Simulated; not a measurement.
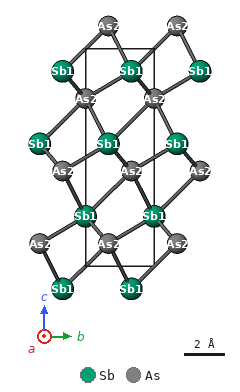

Starting structure of solid SbAs (set up in R3m). A ball-and-stick model of the conventional cell (3 times the calculation's cell), seen along the a axis. Lengths and directions refer to the drawn axes.

The run lets cell and atoms move.

Level of theory: Kohn-Sham DFT of a periodic cell, PBE, built-in PAW.

The input:
```yaml
crystal:
  lattice:
    - [2.0327141219, 1.1735880455, 3.7165943]
    - [-2.0327141219, 1.1735880455, 3.7165943]
    - [0.0, -2.3471760909, 3.7165943]
  atoms:
    - { symbol: Sb, position: [0.77090159, 0.77090159, 0.77090159] }
    - { symbol: As, position: [0.22910041, 0.22910041, 0.22910041] }
hamiltonian:
  xc: pbe
  pseudopotentials: { kind: paw }
kpoints:
  mp_grid: { grid: [8, 8, 8] }
scf:
  occupations: { method: fermi_dirac, width: 0.05 }
output:
  forces: true
  stress: true
  eigenvalues: true
relax:
  f_tol: 0.01
  max_steps: 40
  cell: { stress_tol: 0.05, p_target: 2.0 }
```

Command:
```bash
dft run input.yaml --threads 2 --pin off --max-ram 5632MiB --backend cpu --events-out ev --progress --plain --runs-dir out
```

Q: What does the optimiser find from here?

A: The largest moves relative to the cell, 0.038 Å, are those of Sb1 and As2. As2 goes along −c. By element the largest moves are As 0.038 Å, Sb 0.038 Å. Cell: a = b 4.065 → 4.074 Å (+0.2 %), c 11.150 → 10.665 Å (−4.3 %). Volume −3.9 %. Near-neighbour distances that change, for instance: Sb1–As2 3.303 → 3.185 Å, Sb1–As2 (another image) 2.729 → 2.741 Å. The space group stays R3m (No. 160). The energy rises by 4.9 meV per atom in 4 accepted moves (5 points after the start). With the target pressure of 2 GPa, the enthalpy E + pV changes by −8.2 meV per atom. Largest force component: 0.16 eV/Å at the start, 0.0028 eV/Å at the end. Pressure: 1.14 GPa at the start and 2.00 GPa at the end. At 1 point the geometry stayed and the basis and grid were re-selected for the new cell (energy shift of 0.2 meV per atom at most each time).

Step by step:

| step | E − E(0), meV/atom | largest force component, eV/Å | pressure, GPa | volume, Å³/atom | note |
| --- | --- | --- | --- | --- | --- |
| 0 | 0.00 | 0.1620 | 1.14 | 26.599 |  |
| 1 | 16.73 | 0.1469 | 2.84 | 25.039 |  |
| 2 | 4.81 | 0.0411 | 2.00 | 25.596 |  |
| 3 | 4.11 | 0.0268 | 1.99 | 25.599 |  |
| 4 | 4.66 | 0.0027 | 2.00 | 25.550 |  |
| 5 | 4.86 | 0.0028 | 2.00 | 25.550 | same geometry, new basis |

The end point in the same view:

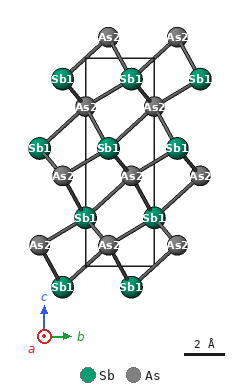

Time and hardware: the PBE cell relaxation behind this (2 atoms in its input) took 21 s on 2 threads of Arm Neoverse V1, with a peak memory of 0.39 GiB. The host was shared with other jobs. The program was a development build.
